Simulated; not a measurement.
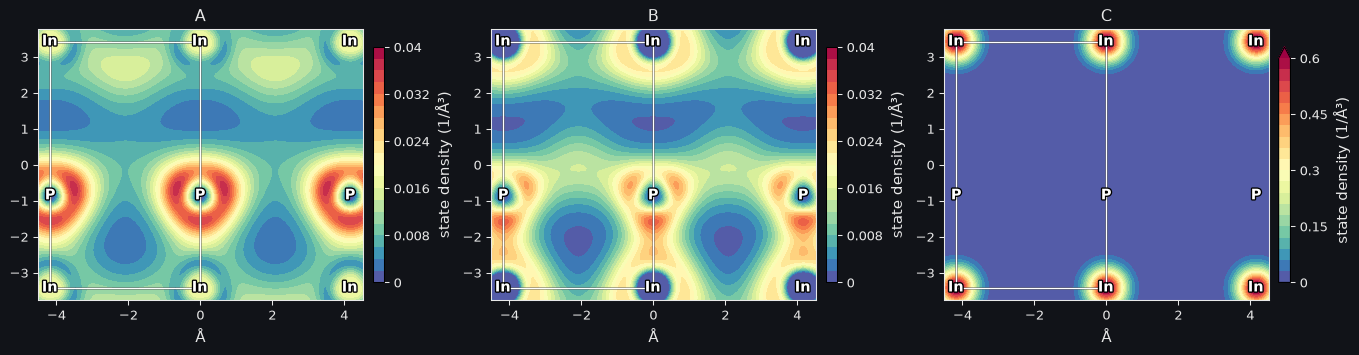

InP: densities of the states in three energy windows, on the (010) plane of the conventional cell.

Space group P6_3mc. This isn't the usual form at ambient conditions. The cell comes from a database of computed structures, not from a measurement.

All numbers below come from DFT PBE, scalar-relativistic, plane waves, PAW.

Core electrons are frozen (PAW), so the fields are smoothed inside the atomic spheres.

Q: The windows, about the valence-band maximum, are −14.38 to −13.98 eV, −5.8 to −3.8 eV and −3.8 to −1.9 eV. Which panel shows which?

A: Panel A: −3.8 to −1.9 eV, the middle third of the upper valence band, mainly P 3p (60 %) and In 5p (30 %).
Panel B: −5.8 to −3.8 eV, the lower third of the upper valence band, mainly P 3p (45 %) and In 5s (40 %).
Panel C: −14.38 to −13.98 eV, a separate group of bands (semicore or deep states), mainly In 4d (over 95 %).
The characters are Löwdin shares on a minimal set of atomic orbitals.

Run time: 12 s on 1 thread of AMD EPYC 7R43 64-Core Processor (Zen 3) (shared host), peak memory 0.43 GiB.
